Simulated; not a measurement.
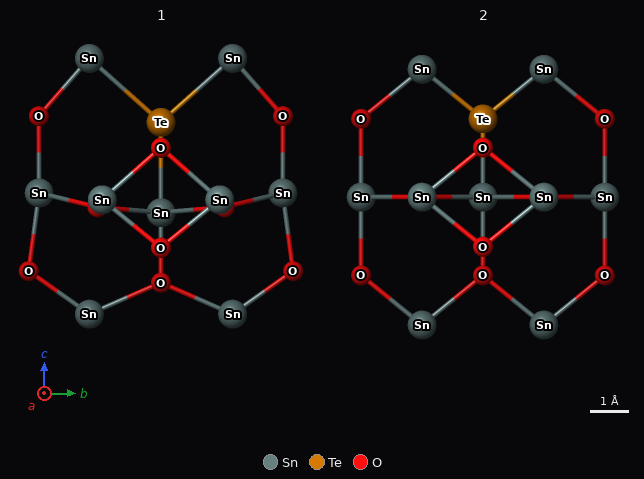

Two geometries of a defect cell of composition Sn8TeO15, drawn at one scale. One is the start of a relaxation, the other its converged end. Style: ball-and-stick. Shown: the atoms within 4.2 Å of the atom that moves most (axes of the conventional cell (2 times the calculation's cell)), along the a axis. Lengths and directions refer to the drawn axes.

Theory: DFT PBEsol, scalar-relativistic, plane waves, PAW. (plane-wave cutoff 420 eV; k-point mesh 3 × 3 × 3; occupations gaussian; smearing width 0.02 eV; no spin polarisation; atoms relaxed in a fixed cell; force threshold 0.03 eV/Å; at most 40 steps)

Question: Which one is relaxed?

Answer: Structure 1 is the relaxed one. Over 7 geometry steps the energy falls by 9.939 eV per cell of the calculation. The largest force component goes from 15 to 0.0064 eV/Å. The largest move is that of a Sn atom, 0.41 Å along −c. Largest moves by element: Sn 0.41 Å, O 0.30 Å, Te 0.09 Å. The cell stays as it was. Near-neighbour distances that change, for instance: Sn–Te 2.070 → 2.530 Å, Sn–Te 2.065 → 2.382 Å, O–Sn 2.065 → 1.849 Å, O–Sn 2.070 → 1.959 Å. Among the angles between lasting bonds that change: Sn–O–Sn 101.7° → 132.6°, Sn–O–Sn 129.1° → 113.7°, O–Sn–O 180.0° → 172.4°.

Limits of the set-up: the periodic images lie only 6.7 Å apart, so the values are limited by the cell's size.

Cost: the PBEsol relaxation behind this (24 atoms in its input) took 34 s of wall time on 8 threads of AMD EPYC 9B14 (Zen 4), with a peak memory of 1.7 GiB. Launch command: `dft run input.yaml --threads 8 --pin off --max-ram 16384MiB --backend cpu --events-out ev --progress --plain --runs-dir out`. The host was shared with other jobs. The program was a development build.
